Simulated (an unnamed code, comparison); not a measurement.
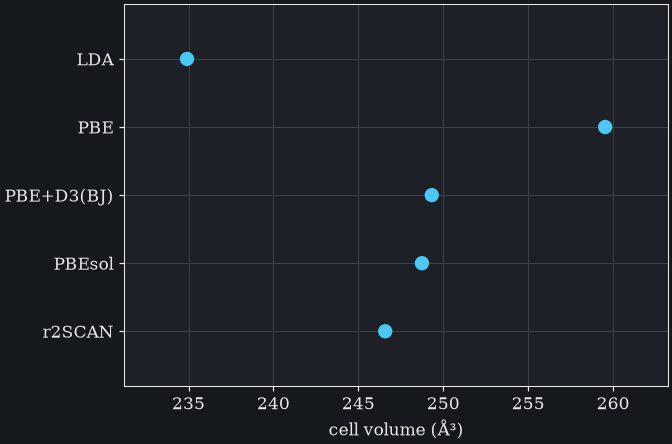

The plot gives the volume of the conventional cell of Na₂OsO₄ (hexagonal), space group P-62m (No. 189) by several levels of theory; the measured value is left out.

Method: density functional and related methods for the ideal system with static nuclei, beside a published experiment (unnamed code).

measurement temperature 300 K; measurement pressure 0.0001 GPa.

The measurement: synchrotron XRD, Rietveld refinement; powder from high-pressure synthesis.

Settings: LDA: 420 eV, k mesh 6×6×12, own relaxed cell; PBE: 420 eV, k mesh 6×6×12, own relaxed cell; PBE+D3(BJ): 420 eV, k mesh 6×6×12, own relaxed cell; PBEsol: 420 eV, k mesh 6×6×12, own relaxed cell; r2SCAN: 500 eV, k mesh 6×6×12, own relaxed cell.

**Where does the measured value lie?**

The measured value is 252.640 Å³. About equally near: PBE+D3(BJ); PBEsol. From nearest to farthest: PBE+D3(BJ) 249.3 (−1.3 %); PBEsol 248.7 (−1.5 %); r2SCAN 246.6 (−2.4 %); PBE 259.5 (+2.7 %); LDA 234.9 (−7.0 %) (values in Å³). The measurement lies within the span of the levels: LDA falls short and PBE overshoots, the usual pattern of over- and underbinding.

Keep in mind: about the measurement and the calculation: same conventional hexagonal cell, measured at 300 K against static nuclei.

Notes kept with the whole set of runs made for this paper; some concern runs or levels that aren't shown here:
- Cells, moduli and phonons were computed without spin-orbit coupling.

Wall-clock times with 21 atoms in the input, where recorded: PBE single point, 6 s; PBEsol cell relaxation, 2.8 min; PBE+D3(BJ) cell relaxation, 2.9 min; r2SCAN cell relaxation, 3.7 min; LDA cell relaxation, 3.8 min; PBE cell relaxation, 4.8 min. They ran on 4 threads of AMD EPYC 7R43 (Zen 3) or Intel Xeon 6975P-C (Granite Rapids). The times give a sense of scale, and aren't a controlled comparison. The hosts were shared with other jobs. The unnamed code was a development build.
